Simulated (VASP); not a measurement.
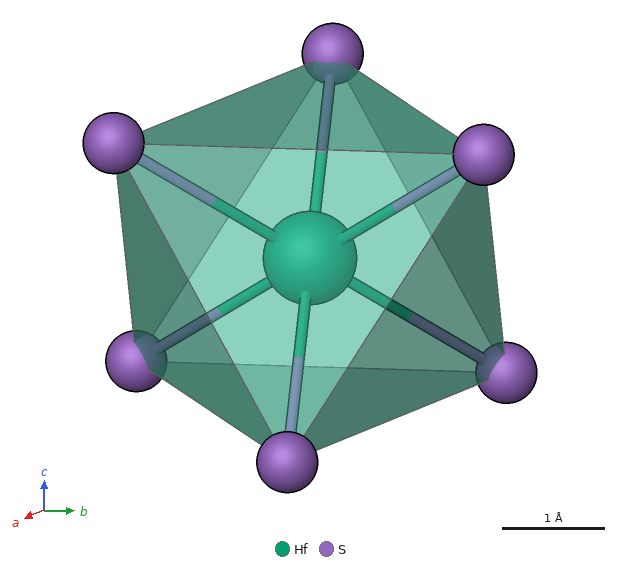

Coordination of Hf in HfS₂ (P-3m1). The shape measure S (0 to 100) is the computed least-squares distance from an ideal polyhedron; S = 0 means ideal. Source: coordinates from a relaxation with VASP Kohn-Sham DFT of a periodic cell, PBE, VASP PAW PBE potentials, gw in VASP.

Name the coordination polyhedron and say how regular it is.

Answer. HfS6: an essentially ideal octahedron (coordination number 6, S = 0.02; next best trigonal prism, S = 16.6).

Does the central atom sit at the centroid of its ligands?

Answer. Yes, to within 0.01 Å; the site symmetry is -3m.

How long are the bonds?

Answer. 6 × Hf–S 2.56 Å. The next neighbour, not counted, lies at 3.65 Å.

The PBE cell relaxation behind this (3 atoms in its input) needed 20 min of wall time on one MPI rank of Intel Xeon Platinum 8375C (Ice Lake). Command: `mpirun -np 1 vasp_std > vasp.out`. The host was shared with other jobs, which can slow a run.
